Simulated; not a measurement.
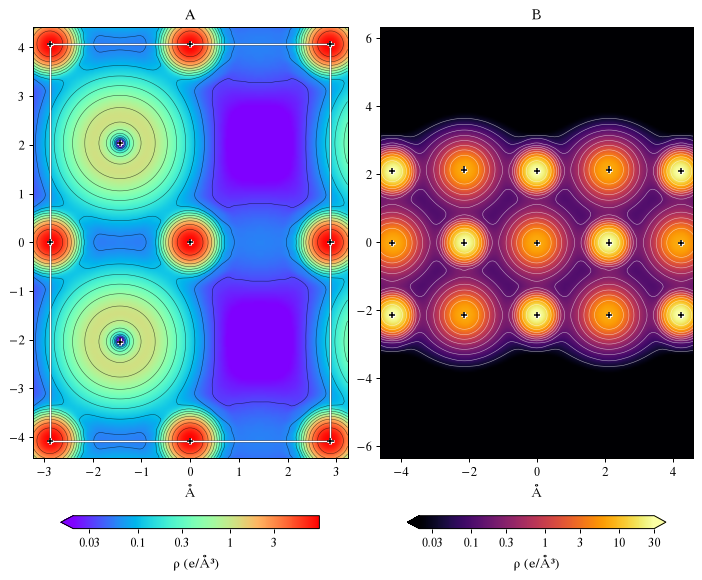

The valence pseudo-density of 2 systems, each on a plane through atoms (crosses mark nuclei in the plane).

Theory: DFT PBE, scalar-relativistic, plane waves, PAW.

System 1: MgO (slab), the (100) plane of the calculation cell, a cut from vacuum to vacuum. Relaxed with some atoms or directions held in place (force components of up to 0.4 eV/Å remain).

```cif
data_structure
_symmetry_space_group_name_H-M 'P 1'
_symmetry_Int_Tables_number 1
_cell_length_a 12.7611
_cell_length_b 4.2537
_cell_length_c 18.3806
_cell_angle_alpha 90.000
_cell_angle_beta 90.000
_cell_angle_gamma 90.000
_cell_volume 997.73
loop_
_atom_site_label
_atom_site_type_symbol
_atom_site_fract_x
_atom_site_fract_y
_atom_site_fract_z
_atom_site_occupancy
Mg1 Mg 0.00000 0.00000 0.08161 1
O1 O 0.16667 0.00000 0.08161 1
Mg2 Mg 0.00000 0.50000 0.19756 1
O2 O 0.16667 0.50000 0.19713 1
Mg3 Mg 0.16667 0.00000 0.19756 1
O3 O 0.00000 0.00000 0.19713 1
Mg4 Mg 0.16667 0.50000 0.08161 1
O4 O 0.00000 0.50000 0.08161 1
Mg5 Mg 0.33333 0.00000 0.08161 1
O5 O 0.50000 0.00000 0.08161 1
Mg6 Mg 0.33333 0.50000 0.19756 1
O6 O 0.50000 0.50000 0.19713 1
Mg7 Mg 0.50000 0.00000 0.19756 1
O7 O 0.33333 0.00000 0.19713 1
Mg8 Mg 0.50000 0.50000 0.08161 1
O8 O 0.33333 0.50000 0.08161 1
Mg9 Mg 0.66667 0.00000 0.08161 1
O9 O 0.83333 0.00000 0.08161 1
Mg10 Mg 0.66667 0.50000 0.19756 1
O10 O 0.83333 0.50000 0.19713 1
Mg11 Mg 0.83333 0.00000 0.19756 1
O11 O 0.66667 0.00000 0.19713 1
Mg12 Mg 0.83333 0.50000 0.08161 1
O12 O 0.66667 0.50000 0.08161 1
Mg13 Mg 0.00000 0.00000 0.31173 1
O13 O 0.16667 0.00000 0.31441 1
Mg14 Mg 0.16667 0.50000 0.31173 1
O14 O 0.00000 0.50000 0.31441 1
Mg15 Mg 0.33333 0.00000 0.31173 1
O15 O 0.50000 0.00000 0.31441 1
Mg16 Mg 0.50000 0.50000 0.31173 1
O16 O 0.33333 0.50000 0.31441 1
Mg17 Mg 0.66667 0.00000 0.31173 1
O17 O 0.83333 0.00000 0.31441 1
Mg18 Mg 0.83333 0.50000 0.31173 1
O18 O 0.66667 0.50000 0.31441 1
```

System 2: Li2S, the (011) plane of the conventional cell. Space group Fm-3m; changed on purpose from its base cell (volume × 1.03).

```yaml
crystal:
  lattice:
    - [5.76213, 0.00000, 0.00000]
    - [0.00000, 5.76213, 0.00000]
    - [0.00000, 0.00000, 5.76213]
  atoms:
    - { symbol: Li, position: [0.25000, 0.25000, 0.25000] }
    - { symbol: Li, position: [0.75000, 0.75000, 0.25000] }
    - { symbol: Li, position: [0.75000, 0.25000, 0.75000] }
    - { symbol: Li, position: [0.25000, 0.75000, 0.75000] }
    - { symbol: Li, position: [0.75000, 0.25000, 0.25000] }
    - { symbol: Li, position: [0.25000, 0.75000, 0.25000] }
    - { symbol: Li, position: [0.25000, 0.25000, 0.75000] }
    - { symbol: Li, position: [0.75000, 0.75000, 0.75000] }
    - { symbol: S, position: [0.00000, 0.00000, 0.00000] }
    - { symbol: S, position: [0.50000, 0.50000, 0.00000] }
    - { symbol: S, position: [0.50000, 0.00000, 0.50000] }
    - { symbol: S, position: [0.00000, 0.50000, 0.50000] }
```

Q: Which map belongs to which system?

A: Panel A is system 2, Li2S: the plane holds Li and S. Li–S (2.50 Å): ρ at the midpoint is about 0.28 e/Å³. Panel B is system 1, MgO: the plane holds Mg and O. Mg–O (2.12 Å): ρ is about 0.33 e/Å³ halfway.

Wall times: PBE single point (3 atoms), 4.1 s on one thread of Intel Xeon at 2.5 GHz (Skylake/Cascade Lake); PBE relaxation (36 atoms), 1.8 min on 4 threads of Intel Xeon Platinum 8488C (Sapphire Rapids). Launch command of the longer: `dft run input.yaml --threads 4 --pin off --max-ram 11264MiB --backend cpu --events-out ev --progress --plain --runs-dir out`. This isn't a like-for-like benchmark. The hosts were shared, so the times are rough. The program was a development build.
